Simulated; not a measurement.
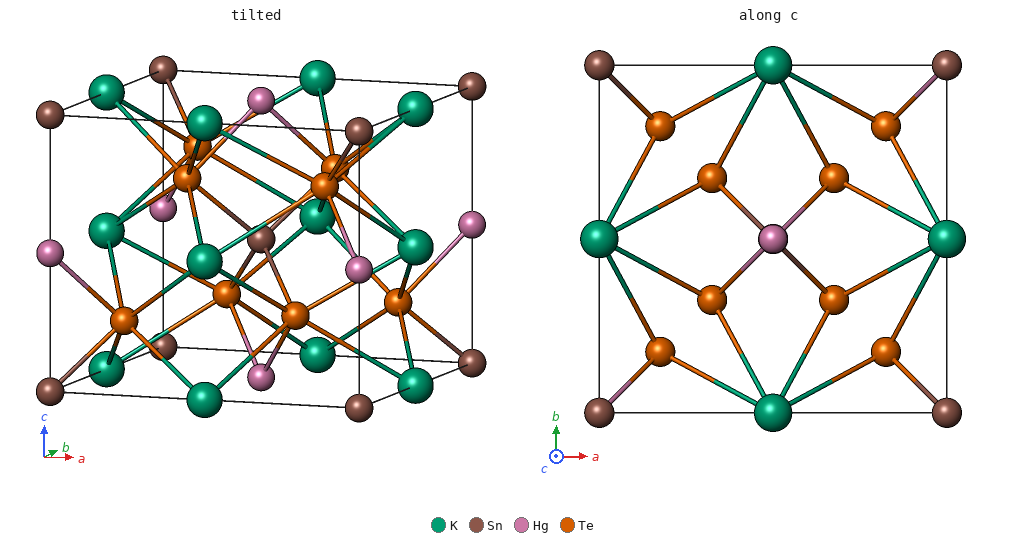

A ball-and-stick rendering, viewed slightly off an axis and along the c axis. One conventional unit cell is framed, with atoms on its boundary repeated.

A stick is drawn for Hg–Te up to 3.51 Å, K–Te up to 4.43 Å, Sn–Te up to 3.54 Å (cut-off distances).

Question: Determine the stoichiometry.

Answer: K2SnHgTe4. The cell holds 4 K, 2 Sn, 2 Hg, 8 Te, counting shared atoms by their share.

Question: Which of the Bravais lattices applies?

Answer: Body-centred tetragonal.

Question: What is Sn bonded to?

Answer: Each Sn has four Te in a distorted tetrahedral arrangement.

Question: How many neighbours does Te have, and of what kind?

Answer: Four K, one Sn and one Hg.

Question: What extended units do the bonds make?

Answer: With all bonds counted the structure is a three-dimensional framework. Leaving out the bonds to K, what remains is SnHgTe4 chains along [001].

The starting point was a structure listed in the Materials Project. Earlier steps of the study may have refined or changed the cell and positions. A calculation with the program used it as input.

Run time: the PBEsol single point behind this (8 atoms in its input) took 11 s on 2 threads of Arm Neoverse V2, with a peak memory of 0.72 GiB. Command: `dft run input.yaml --threads 2 --pin off --max-ram 5120MiB --backend cpu --events-out ev --progress --plain --runs-dir out`. The host was shared with other jobs. The program was a development build.
